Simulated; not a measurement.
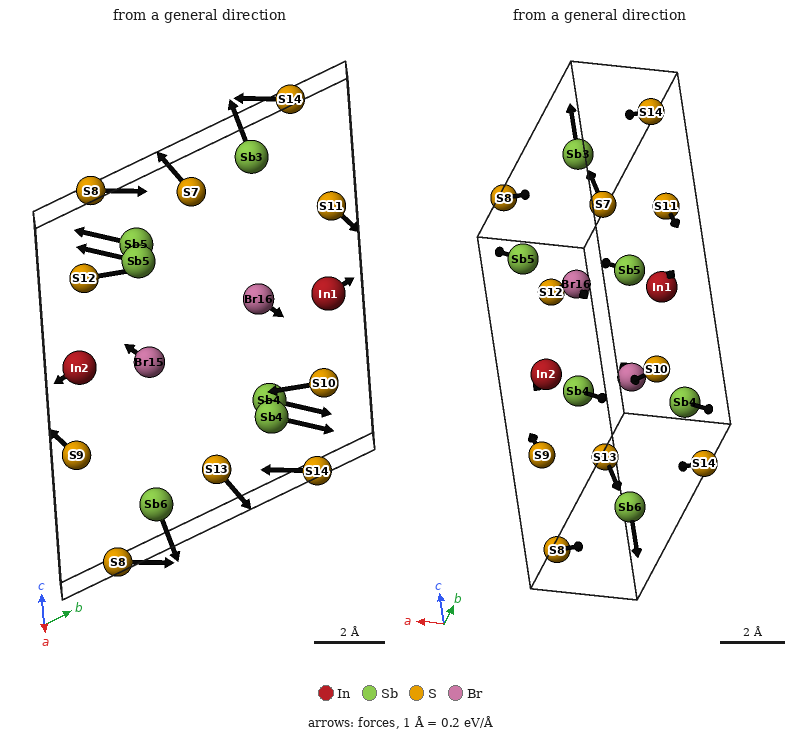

Spheres-only drawing of the structure, looking from two general directions. The parallelepiped is the cell (the run's own, in a reduced setting). The arrows are the computed forces on the atoms.

System: InSb2S4Br. Level of theory and settings: DFT, PBE0, plane waves, PAW, a 420 eV plane-wave basis, k-points about 0.42 Å⁻¹ apart, no spin polarisation.

Are the forces small enough to call this converged?

Answer. No. The atoms still feel forces of up to about 0.28 eV/Å, far above a usual threshold of 0.01 to 0.03 eV/Å.

Provenance: a structure listed in the Materials Project. Earlier steps of the study, as a rule a relaxation of our own, may have changed the cell and positions, so they can lie some per cent off the listed ones. A calculation with the program used it as input.

Run time: the PBE0 single point behind this (16 atoms in its input) took 4.4 min on one NVIDIA H100 GPU, with 2 threads of AMD EPYC 7R13 (Zen 3). The host was shared with other jobs. The program was a development build.
